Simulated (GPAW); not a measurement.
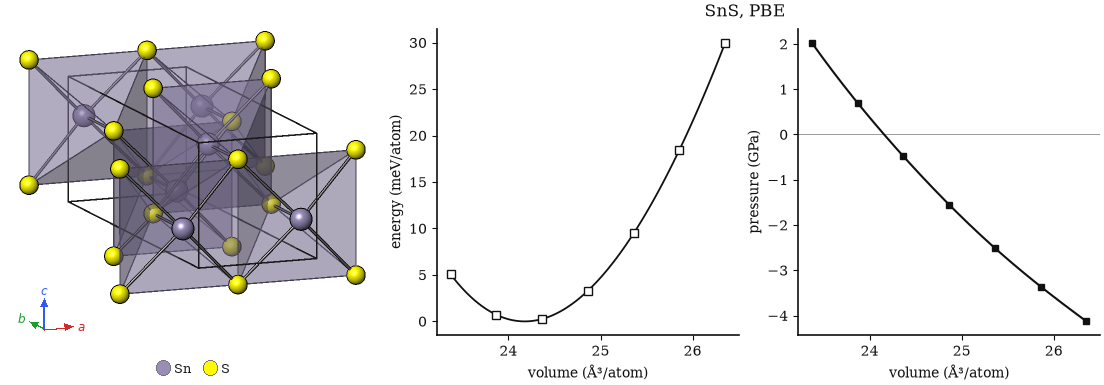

Plotted: energy and pressure against volume for SnS, space group Cmcm (No. 63). The conventional cell is drawn beside the plot.

Starting cell:
```yaml
crystal:
  lattice:
    - [2.07400, -5.74000, 0.00000]
    - [2.07400, 5.74000, 0.00000]
    - [0.00000, 0.00000, 4.17700]
  atoms:
    - { symbol: Sn, position: [0.12000, 0.88000, 0.75000] }
    - { symbol: Sn, position: [0.88000, 0.12000, 0.25000] }
    - { symbol: S, position: [0.34900, 0.65100, 0.75000] }
    - { symbol: S, position: [0.65100, 0.34900, 0.25000] }
```

Computed with GPAW 26.7.0: PAW DFT in plane waves, on a grid or in atomic orbitals, no spin polarisation; energies at scaled volumes of the given cell, shape and fractions fixed, counted from the fit's minimum, third-order Birch-Murnaghan fit. Level: PBE.

```csv
setting,value
k mesh,7×7×7
occupations,Fermi–Dirac
smearing width,0.05 eV
potentials,GPAW PAW data sets (gpaw data 1.2.1)
wave cutoff,600 eV
program settings,basis pw
```

Question: Give the fitted equation-of-state parameters.

Answer: A third-order Birch–Murnaghan fit gives V0 = 24.18 Å³/atom, B0 = 57.1 GPa and B′ = 4.3.

Question: How does the pressure vary with volume?

Answer: It falls from 2.03 GPa at volume 23.37 Å³/atom to −4.13 GPa at 26.35 Å³/atom, and changes sign near 24.16 Å³/atom.

Note: the atomic fractions, and in a volume scan the shape, are frozen while scaling, which makes layered, chain and framework solids too stiff.

The computed values:

```
volume (Å³/atom)  energy (meV/atom)  pressure (GPa)
           23.37               5.08            2.03
           23.87               0.72            0.70
           24.37               0.26           -0.48
           24.86               3.29           -1.55
           25.36               9.47           -2.51
           25.86              18.46           -3.36
           26.35              29.98           -4.13
```

The PBE equation of state behind this (4 atoms in its input) took 30 min (wall time) on one thread of Arm Neoverse V1. The host was shared, so the time is rough.
